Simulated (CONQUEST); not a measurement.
## A series of single points on MgAu

System: MgAu (Pm-3m, 2 atoms in the cell).
Method: Kohn-Sham DFT of a periodic cell, BP86, PseudoDojo NC PBE, no spin polarisation (CONQUEST 1.3).

The 7 runs differ only in the geometry, by an even scaling of the cell at fixed fractional positions. The structure derives from an entry of the Crystallography Open Database.

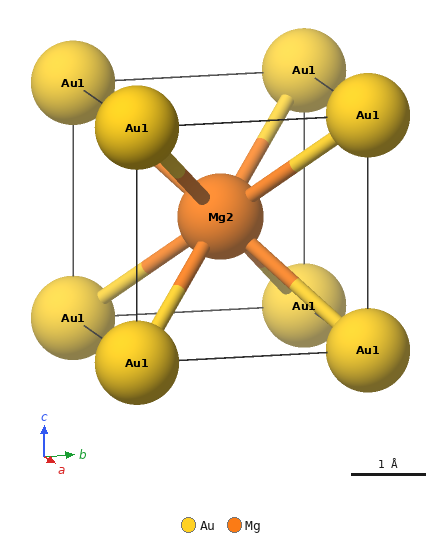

Figure 1. The structure of run 4 (ball-and-stick view of the cell of the calculation, seen slightly off an axis; atoms are numbered from 1 in the order of the input).

### Input of run 4
```
IO.Title MgAu
IO.Coordinates coords.dat
IO.FractionalAtomicCoords T
IO.Iprint 2
IO.Iprint_init 1
General.NumberOfSpecies 2
General.PseudopotentialType hamann
General.FunctionalType -106132
General.DifferentFunctional T
AtomMove.TypeOfRun static
AtomMove.FullStress T
Grid.PointsAlongX 32
Grid.PointsAlongY 32
Grid.PointsAlongZ 32
DM.SolutionMethod diagon
Diag.MPMesh T
Diag.GammaCentred T
Diag.MPMeshX 7
Diag.MPMeshY 7
Diag.MPMeshZ 7
Diag.kT 0.00099223
minE.SCTolerance 1e-6
SC.MaxIters 100
IO.AtomChargeOutput T
%block ChemicalSpeciesLabel
1 196.970 Au
2 24.310 Mg
%endblock
```

Command:
```bash
Conquest
```

Lattice vectors (Å) and fractional positions of run 4:
```
   3.259000    0.000000    0.000000
   0.000000    3.259000    0.000000
   0.000000    0.000000    3.259000
Au  0.000000  0.000000  0.000000
Mg  0.500000  0.500000  0.500000
```

Run 5 has the same physical settings and fractional positions; its lattice vectors (Å) are:
```
   3.280583    0.000000    0.000000
   0.000000    3.280583    0.000000
   0.000000    0.000000    3.280583
```

### Results, with one run withheld

| run | volume per atom (Å³) | free energy per atom, from the lowest run given (meV) | pressure (GPa) |
| --- | --- | --- | --- |
| 1 | 16.269 | 71.83 | 12.60 |
| 2 | 16.615 | 47.39 | 10.07 |
| 3 | 16.961 | 28.08 | 7.74 |
| 4 | 17.307 | 14.78 | 4.61 |
| 5 | 17.653 | ? | ? |
| 6 | 17.999 | 1.76 | 1.59 |
| 7 | 18.345 | 0.00 | 0.14 |

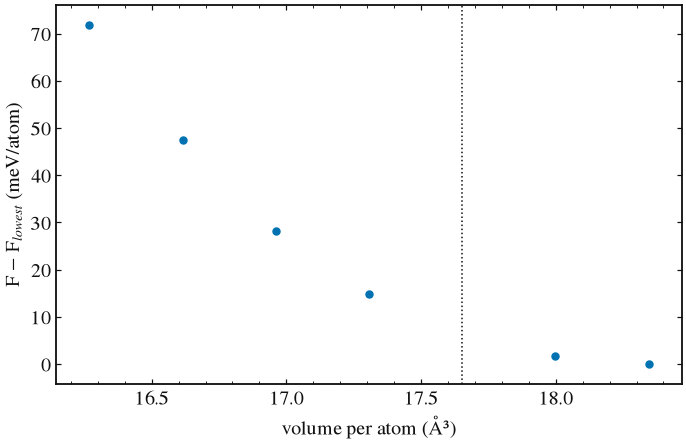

Figure 2. Free energy per atom of the runs given; the dotted line marks run 5.

What should run 5 give?

A cubic polynomial in V^(−2/3) (the Birch–Murnaghan form), fitted to the 6 runs given, misses them by at most 0.38 meV per atom. With x = V^(−2/3) − 0.14994 Å⁻², it reads F = 17.72 + 5997.1 x + 5.435e+05 x² + 5.4346e+06 x³ (meV per atom). At run 5 it gives 6.24 meV per atom, and the run itself gives 6.59. The slope of the fit gives a pressure −dF/dV of 3.07 GPa there, and the run prints 2.79 GPa. The two needn't agree exactly: the fit is approximate, and the printed stress carries an error of its own. The fit has its minimum at 18.325 Å³ per atom, where V d²F/dV² gives 71.5 GPa: the bulk modulus at this level, since symmetry fixes the shape and the positions.

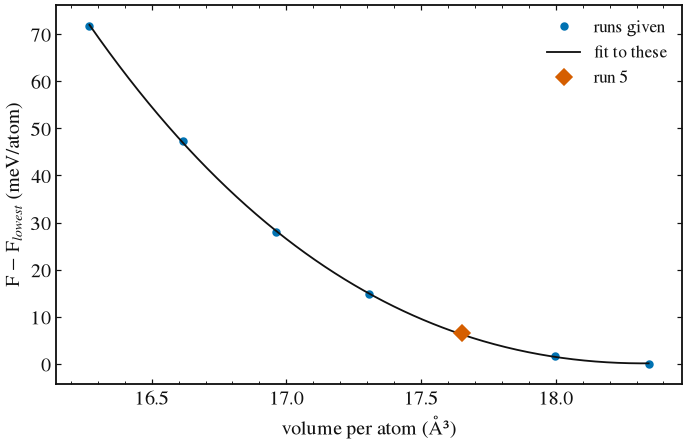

Figure 3. The fit and the withheld run.

### Some lines of the output (run 5)
```
[...]
          DFT Total Energy                 :      -207.726304030491065 Ha
          Free Energy (E-TS)               :      -207.742529739516868 Ha
          DFT Total Energy                 :      -207.739985096227400 Ha
          Free Energy (E-TS)               :      -207.741209486180281 Ha
          DFT Total Energy                 :      -207.740804846935646 Ha
          Free Energy (E-TS)               :      -207.740995558952790 Ha
          DFT Total Energy                 :      -207.740864965290427 Ha
          Free Energy (E-TS)               :      -207.740995161465548 Ha
          DFT Total Energy                 :      -207.740864712105861 Ha
          Free Energy (E-TS)               :      -207.740995189272667 Ha
          DFT Total Energy                 :      -207.740865013402015 Ha
      | Free Energy as E-TS      =      -207.740995189272667 Ha
      |* DFT total energy        =      -207.740865013402015 Ha
    force: Average pressure:      2.79292706 GPa
```

Notes: Also noted for this run: read_and_write: Functional in input file differs to pseudopotential but proceeding: -106132 101. Points of doubt noted for this run: potential of other functional; small atomic basis. Spin–orbit coupling is left out, which matters for Au. With a small basis of atomic orbitals these values can differ much from converged plane-wave results.

Time and hardware: 7 timed runs behind this (BP86 equation of state) took 14 to 16 s of wall time each (median 14 s), on one thread of AMD EPYC 9R45 (Zen 5). The hosts were shared, so the times are rough.
